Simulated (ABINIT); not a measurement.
PtTe: geometry relaxation (part 1 of 4)

The run: geometry relaxation of PtTe (P6₃/mmc, 4 atoms in the cell). Method and program: Kohn-Sham DFT of a periodic cell, LDA, JTH PAW LDA v2.0, no spin polarisation (ABINIT 10.8.3).

The structure derives from a Materials Project entry.

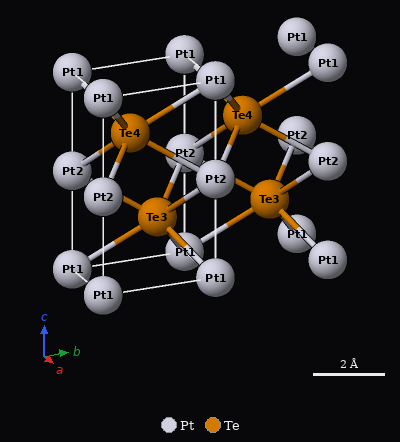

**Figure 1.** The starting structure (ball-and-stick view of the cell of the calculation, repeated 1 × 2 × 1, seen slightly off an axis; atoms are numbered from 1 in the order of the input). An atom can appear more than once, as a periodic image.

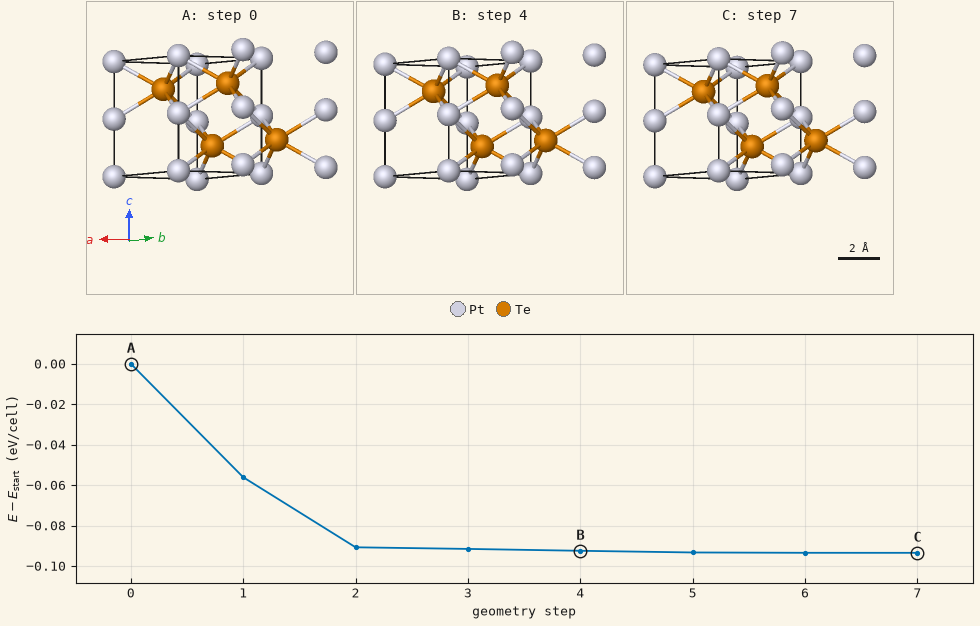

**Figure 2.** Frames of the relaxation (ball-and-stick view of the cell of the calculation, repeated 1 × 2 × 1, seen at an oblique angle) above the curves, on which the letters mark them (steps are counted from 0).

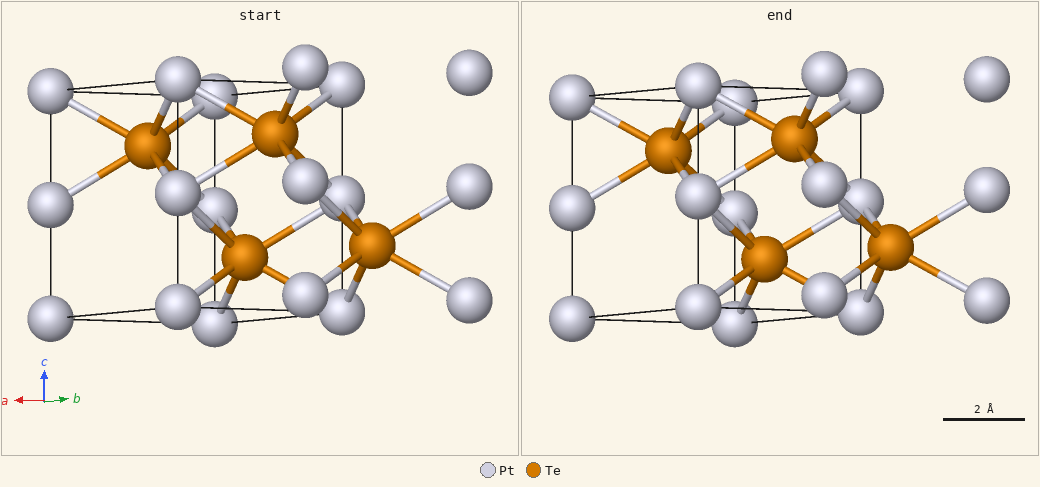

**Figure 3.** Before (left) and after (right) the relaxation, at one scale (ball-and-stick view of the cell of the calculation, repeated 1 × 2 × 1, seen at an oblique angle). No atom moves by more than 0.005 Å relative to the cell. The drawn cell changes as follows: a = b 4.263 → 4.221 Å (−1.0 %), c 5.662 → 5.506 Å (−2.8 %); the volume changes by −4.7 %. Among the contacts that change: Pt1–Te3 2.839 → 2.799 Å. The space group stays P6_3/mmc (No. 194). The energy falls by 93.5 meV per cell of the calculation in 7 geometry steps. All forces vanish by symmetry, so only the cell relaxes. (Atoms are counted from 1 in the order of the input.)

The input and output of the run follow.

### Input file
```
pp_dirpath "./"
pseudos "Pt.LDA_PW-JTH.xml, Te.LDA_PW-JTH.xml"

acell 8.0556753968 8.0556753967 10.6991965703
rprim
     1.0000000000     0.0000000000     0.0000000000
    -0.5000000000     0.8660254038     0.0000000000
     0.0000000000     0.0000000000     1.0000000000
ntypat 2
znucl 78 52
natom 4
typat 1 1 2 2
xred
     0.0000000000     0.0000000000     0.0000000000
     0.0000000000     0.0000000000     0.5000000000
     0.3333333333     0.6666666667     0.2500000000
     0.6666666667     0.3333333333     0.7500000000
chkprim 0
chksymtnons 0
tolsym 1.0e-6

ecut 435.382180 eV
pawecutdg 32.0
pawovlp -1

kptopt 1
ngkpt 7 7 5
nshiftk 1
shiftk 0.0 0.0 0.0

ixc 7

nband 20
occopt 3
tsmear 0.00183747

nstep 100
tolvrs 1.0e-9

iomode 3
prtwf 0
prtden 0
prteig 0
prtebands 0

ionmov 2
ntime 60
tolmxf 0.0001
optcell 2
dilatmx 1.08
ecutsm 0.5
```

Launch command:
```bash
mpirun --bind-to none -np 4 abinit run.abi > log 2>&1
```

### The program's output
```
.Version 10.8.3 of ABINIT
 Symmetries : space group P6_3/m m c (#194); Bravais hP (primitive hexag.)
================================================================================
 Values of the parameters that define the memory need of the present run
     intxc =       0    ionmov =       2      iscf =      17    lmnmax =      18
     lnmax =       6     mgfft =      45  mpssoang =       3    mqgrid =    3001
     natom =       4  nloc_mem =       2    nspden =       1   nspinor =       1
    nsppol =       1      nsym =      24    n1xccc =       1    ntypat =       2
    occopt =       3   xclevel =       1
       mpw =        2343          nfft =       46080          nkpt =          24
Pmy_natom=         1
 PAW method is used; the additional fine FFT grid is defined by:
   mgfftf=        60    nfftf =    138240
================================================================================
================================================================================

--------------------------------------------------------------------------------
------------- Echo of variables that govern the present computation ------------
--------------------------------------------------------------------------------
 -outvars: echo values of preprocessed input variables --------
            acell      8.0556753968E+00  8.0556753967E+00  1.0699196570E+01 Bohr
              amu      1.95080000E+02  1.27600000E+02
          chkprim           0
      chksymtnons           0
          dilatmx      1.08000000E+00
             ecut      1.60000000E+01 Hartree
           ecutsm      5.00000000E-01 Hartree
           ionmov           2
              ixc           7
         kptrlatt        7    0    0      0    7    0      0    0    5
          kptrlen      5.34959829E+01
            natom           4
            nband          20
            ngfft          32      32      45
          ngfftdg          48      48      60
             nkpt          24
            nstep         100
             nsym          24
            ntime          60
           ntypat           2
           occopt           3
          optcell           2
        pawecutdg      3.20000000E+01 Hartree
          pawovlp     -1.0000000000E+00
           prtden           0
        prtebands           0
           prteig           0
            prtwf           0
            rprim      1.0000000000E+00  0.0000000000E+00  0.0000000000E+00
                      -5.0000000000E-01  8.6602540380E-01  0.0000000000E+00
                       0.0000000000E+00  0.0000000000E+00  1.0000000000E+00
          spgroup         194
           tolmxf      1.00000000E-04
           tolsym      1.00000000E-06
           tolvrs      1.00000000E-09
           tsmear      1.83747000E-03 Hartree
            typat      1  1  2  2
           useylm           1
           xangst      0.0000000000E+00  0.0000000000E+00  0.0000000000E+00
                       0.0000000000E+00  0.0000000000E+00  2.8308854981E+00
                       1.7639237995E-11  2.4611748206E+00  1.4154427490E+00
                       2.1314399178E+00  1.2305874103E+00  4.2463282471E+00
            xcart      0.0000000000E+00  0.0000000000E+00  0.0000000000E+00
                       0.0000000000E+00  0.0000000000E+00  5.3495982851E+00
                       3.3333328880E-11  4.6509463589E+00  2.6747991426E+00
                       4.0278376984E+00  2.3254731794E+00  8.0243974277E+00
             xred      0.0000000000E+00  0.0000000000E+00  0.0000000000E+00
                       0.0000000000E+00  0.0000000000E+00  5.0000000000E-01
                       3.3333333333E-01  6.6666666667E-01  2.5000000000E-01
                       6.6666666667E-01  3.3333333333E-01  7.5000000000E-01
            znucl       78.00000   52.00000

================================================================================

 chkinp: Checking input parameters for consistency.

================================================================================
== DATASET  1 ==================================================================

--- !DatasetInfo
iteration_state: {dtset: 1, }
dimensions: {natom: 4, nkpt: 24, mband: 20, nsppol: 1, nspinor: 1, nspden: 1, mpw: 2343, }
cutoff_energies: {ecut:  16.0, pawecutdg:  32.0, }
electrons: {nelect:   3.20000000E+01, charge:   0.00000000E+00, occopt:   3.00000000E+00, tsmear:   1.83747000E-03, }
meta: {optdriver: 0, ionmov: 2, optcell: 2, iscf: 17, paral_kgb: 0, }
...

 Exchange-correlation functional for the present dataset will be:
  LDA: Perdew-Wang 92 LSD fit to Ceperley-Alder data - ixc=7
  J.P.Perdew and Y.Wang, PRB 45, 13244 (1992)

 Real(R)+Recip(G) space primitive vectors, cartesian coordinates (Bohr,Bohr^-1):
 R(1)=  8.0556754  0.0000000  0.0000000  G(1)=  0.1241361  0.0716700  0.0000000
 R(2)= -4.0278377  6.9764195  0.0000000  G(2)=  0.0000000  0.1433400  0.0000000
 R(3)=  0.0000000  0.0000000 10.6991966  G(3)=  0.0000000  0.0000000  0.0934650
 Unit cell volume ucvol=  6.0129240E+02 bohr^3
 Angles (23,13,12)=  9.00000000E+01  9.00000000E+01  1.20000000E+02 degrees

 Coarse grid specifications (used for wave-functions):

 getcut: wavevector=  0.0000  0.0000  0.0000  ngfft=  32  32  45
         ecut(hartree)=     18.662   => boxcut(ratio)=   2.04267

 Fine grid specifications (used for densities):

 getcut: wavevector=  0.0000  0.0000  0.0000  ngfft=  48  48  60
         ecut(hartree)=     37.325   => boxcut(ratio)=   2.03909

--- Pseudopotential description ------------------------------------------------
- pspini: atom type   1  psp file is ./Pt.LDA_PW-JTH.xml
 Pseudopotential format is: paw10
 basis_size (lnmax)=  6 (lmn_size= 18), orbitals=   0   0   1   1   2   2
 Spheres core radius: rc_sph= 2.51621648
 Shapefunction is SIN type: shapef(r)=[sin(pi*r/rshp)/(pi*r/rshp)]**2
 Radius for shape functions =  2.25451594
 Compensation charge density is not taken into account in XC energy/potential

- pspini: atom type   2  psp file is ./Te.LDA_PW-JTH.xml
 Pseudopotential format is: paw10
 basis_size (lnmax)=  4 (lmn_size=  8), orbitals=   0   0   1   1
 Spheres core radius: rc_sph= 2.31107438
 Shapefunction is SIN type: shapef(r)=[sin(pi*r/rshp)/(pi*r/rshp)]**2
 Radius for shape functions =  2.10488624
 Compensation charge density is not taken into account in XC energy/potential

   8.94218340E+03                                ecore*ucvol(ha*bohr**3)
--------------------------------------------------------------------------------

================================================================================

=== [ionmov= 2] Broyden-Fletcher-Goldfarb-Shanno method (forces)
================================================================================

--- Iteration: ( 1/60) Internal Cycle: (1/1)
--------------------------------------------------------------------------------

---SELF-CONSISTENT-FIELD CONVERGENCE--------------------------------------------

--- !BeginCycle
iteration_state: {dtset: 1, itime: 1, icycle: 1, }
solver: {iscf: 17, nstep: 100, nline: 4, wfoptalg: 10, }
tolerances: {tolvrs: 1.00E-09, }
...

     iter   Etot(hartree)      deltaE(h)  residm     nres2
 ETOT  1  -71.121396976597    -7.112E+01 5.052E-02 1.229E+01
 ETOT  2  -71.334301259430    -2.129E-01 1.092E-02 1.210E+01
 ETOT  3  -71.248647093734     8.565E-02 4.929E-03 1.002E+00
 ETOT  4  -71.257120095643    -8.473E-03 2.058E-03 6.330E-02
 ETOT  5  -71.257571709250    -4.516E-04 1.321E-03 1.469E-02
 ETOT  6  -71.257607797371    -3.609E-05 2.267E-04 9.262E-03
 ETOT  7  -71.257579336369     2.846E-05 4.077E-04 2.857E-03
 ETOT  8  -71.257574298495     5.038E-06 4.375E-05 8.525E-05
 ETOT  9  -71.257575220110    -9.216E-07 1.570E-04 8.554E-06
 ETOT 10  -71.257575357492    -1.374E-07 1.866E-05 1.513E-05
 ETOT 11  -71.257575332027     2.547E-08 5.984E-05 3.123E-06
 ETOT 12  -71.257575324425     7.602E-09 7.400E-06 7.212E-07
 ETOT 13  -71.257575323332     1.092E-09 2.336E-05 6.606E-08
 ETOT 14  -71.257575323762    -4.295E-10 2.868E-06 1.167E-08
 ETOT 15  -71.257575323742     2.048E-11 8.948E-06 4.983E-10

 At SCF step   15       nres2   =  4.98E-10 < tolvrs=  1.00E-09 =>converged.

 Cartesian components of stress tensor (hartree/bohr^3)
  sigma(1 1)=  1.87985763E-04  sigma(3 2)=  0.00000000E+00
  sigma(2 2)=  1.87985763E-04  sigma(3 1)=  0.00000000E+00
  sigma(3 3)=  2.62706555E-04  sigma(2 1)= -1.78602134E-13

--- !ResultsGS
iteration_state: {dtset: 1, itime: 1, icycle: 1, }
comment   : Summary of ground state results
lattice_vectors:
- [  8.0556754,   0.0000000,   0.0000000, ]
- [ -4.0278377,   6.9764195,   0.0000000, ]
- [  0.0000000,   0.0000000,  10.6991966, ]
lattice_lengths: [   8.05568,    8.05568,   10.69920, ]
lattice_angles: [ 90.000,  90.000, 120.000, ] # degrees, (23, 13, 12)
lattice_volume:   6.0129240E+02
convergence: {deltae:  2.048E-11, res2:  4.983E-10, residm:  8.948E-06, diffor: null, }
etotal    :  -7.12575753E+01
entropy   :   0.00000000E+00
fermie    :  -6.18597332E-02
cartesian_stress_tensor: # hartree/bohr^3
- [  1.87985763E-04,  -1.78602134E-13,   0.00000000E+00, ]
- [ -1.78602134E-13,   1.87985763E-04,   0.00000000E+00, ]
- [  0.00000000E+00,   0.00000000E+00,   2.62706555E-04, ]
pressure_GPa:  -6.2635E+00
xred      :
- [  0.0000E+00,   0.0000E+00,   0.0000E+00, Pt]
- [  0.0000E+00,   0.0000E+00,   5.0000E-01, Pt]
- [  3.3333E-01,   6.6667E-01,   2.5000E-01, Te]
- [  6.6667E-01,   3.3333E-01,   7.5000E-01, Te]
cartesian_forces: # hartree/bohr
- [ -0.00000000E+00,  -0.00000000E+00,  -0.00000000E+00, ]
- [ -0.00000000E+00,  -0.00000000E+00,  -0.00000000E+00, ]
- [ -0.00000000E+00,  -0.00000000E+00,  -0.00000000E+00, ]
- [ -0.00000000E+00,  -0.00000000E+00,  -0.00000000E+00, ]
force_length_stats: {min:   0.00000000E+00, max:   0.00000000E+00, mean:   0.00000000E+00, }
...

 Integrated electronic density in atomic spheres:
 ------------------------------------------------
 Atom  Sphere_radius  Integrated_density
    1        2.51622          8.59386427
    2        2.51622          8.59386427
    3        2.31107          3.06519484
    4        2.31107          3.06519484

---OUTPUT-----------------------------------------------------------------------
```

Cost: the LDA cell relaxation behind this (4 atoms in its input) took 79 s of wall time on 4 MPI ranks of Arm Neoverse V2. The host was shared, so the time is rough.
